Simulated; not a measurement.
## Electronic structure of Tl₇Cl₈ (cell charge −1, with a compensating background) (cell with a defect) in real space

Input

```
crystal:
  lattice:
    - [0.0, 6.3291597576, -6.3291597576]
    - [-6.3291597576, 0.0, -6.3291597576]
    - [-6.3291597576, 6.3291597576, 0.0]
  atoms:
    - { symbol: Tl, position: [-0.5, 1.0, 0.5] }
    - { symbol: Tl, position: [0.5, 0.5, 0.5] }
    - { symbol: Tl, position: [0.0, 0.5, 0.5] }
    - { symbol: Tl, position: [0.5, 0.0, 0.0] }
    - { symbol: Tl, position: [0.0, 1.0, 0.0] }
    - { symbol: Tl, position: [0.5, 0.5, 0.0] }
    - { symbol: Tl, position: [0.0, 0.5, 0.0] }
    - { symbol: Cl, position: [0.75, 0.75, 0.25] }
    - { symbol: Cl, position: [0.25, 0.75, 0.25] }
    - { symbol: Cl, position: [0.75, 0.25, 0.25] }
    - { symbol: Cl, position: [0.25, 0.25, 0.25] }
    - { symbol: Cl, position: [0.75, 0.75, 0.75] }
    - { symbol: Cl, position: [0.25, 0.75, 0.75] }
    - { symbol: Cl, position: [0.75, 0.25, 0.75] }
    - { symbol: Cl, position: [0.25, 0.25, 0.75] }
total_charge: -1
basis:
  ecutwfc: 420
kpoints:
  mp_grid: { grid: [4, 4, 4] }
hamiltonian:
  xc: pbesol
scf:
  occupations: { method: gaussian, width: 0.05 }
output:
  forces: true
  stress: true
  eigenvalues: true
  write_density: true
  write_potential: true
  elf: true
  volumetric_format: npy
relax:
  adjacent_minimum: "off"
  f_tol: 0.02
  max_steps: 50
```

Command:

```sh
dft run input.yaml --threads 4 --pin off --max-ram 9216MiB --backend cpu --events-out ev --progress --plain --runs-dir out
```

The fields are those of the relaxed geometry.

Level of theory: DFT PBEsol, scalar-relativistic, plane waves, PAW.

Core electrons are frozen (PAW), and the valence fields are smoothed inside the atomic spheres.

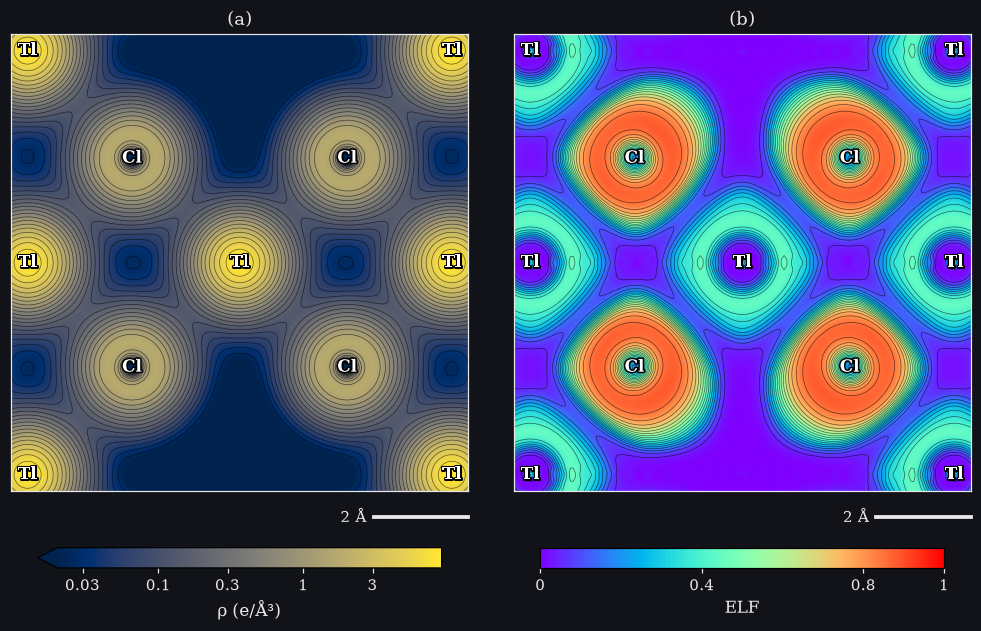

Figure 1. (a) valence charge density (pseudo); (b) electron localisation function on the (101) plane of the calculation cell.

Read the bonding off the picture.

Answer. The plane passes through Tl and Cl nuclei.
Tl–Cl (3.12 Å): ρ at the midpoint is about 0.15 e/Å³; the ELF is about 0.10 at the midpoint; no localised pair shows between them.
Tl–Cl (3.16 Å): ρ is about 0.13 e/Å³ halfway; the ELF is about 0.10 at the midpoint; no localised pair shows between them.
The density dies away to nearly zero in the voids.

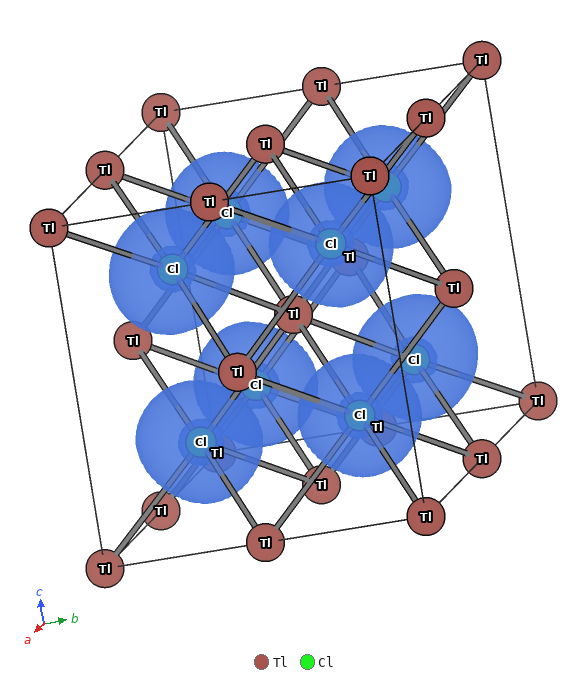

Figure 2. Isosurface of the ELF at 0.75 (blue), seen slightly off an axis. Only the valence region is drawn (cores and ρ < 0.01 e/Å³ removed). Sticks mark near contacts.

Where are the electrons localised?

Answer. The surface consists of eight regions wrapped around Cl (the valence shell of each), counted in one cell of 15 atoms. Regions shared between cells count once.

Does the calculation give a band gap?

Answer. It is gapped, with a Kohn–Sham gap of 2.0 eV on the k-point mesh, an upper bound to the gap of this method.

Run time: the PBEsol relaxation behind this (15 atoms in its input) needed 25 s (wall time) on 4 threads of Arm Neoverse V1, with a peak memory of 1.4 GiB. The host was shared, so the time is rough. The program was a development build.
